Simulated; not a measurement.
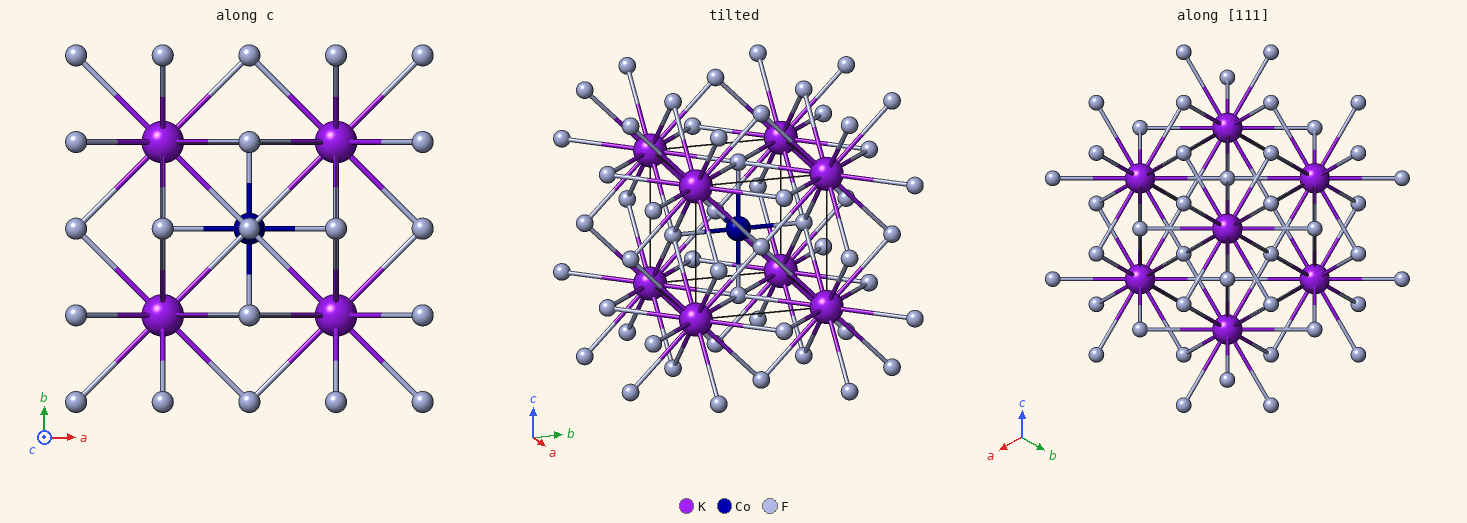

An orthographic ball-and-stick view of the structure, along the c axis, slightly off an axis and along [111]. One conventional unit cell is framed, with atoms on its boundary repeated. A few atoms beyond the faces are included.

Cell dimensions are a = 3.949 Å, b = 3.949 Å, c = 3.949 Å, α = 90.00°, β = 90.00°, γ = 90.00°.

The composition is KCoF₃.

### What is the Hermann-Mauguin symbol of the space group?

Pm-3m (No. 221), with K on 1a, Co on 1b and F on 3c.

### Identify the structure type.

Cubic perovskite.

### What surrounds each K atom?

Twelve F in a cuboctahedral arrangement at about 2.8 Å.

### How far does the bonding extend?

The bonds build a three-dimensional framework.

The initial geometry was a structure as deposited in the Crystallography Open Database. The cell was then strained or its atoms displaced on purpose. It was run through an electronic-structure code as a DFT input.

At this level of theory the run's own cell isn't at rest (compressed, at 6 GPa), so its distances can differ from those at equilibrium, the more so the softer the solid.

Run time: the PBEsol single point behind this (5 atoms in its input) took 32 s of wall time on one thread of Arm Neoverse V1, with a peak memory of 0.43 GiB. Command: `dft run input.yaml --threads 1 --pin off --max-ram 2560MiB --backend cpu --events-out ev --progress --plain --runs-dir out`. The host was shared, so the time is rough. The program was a development build.
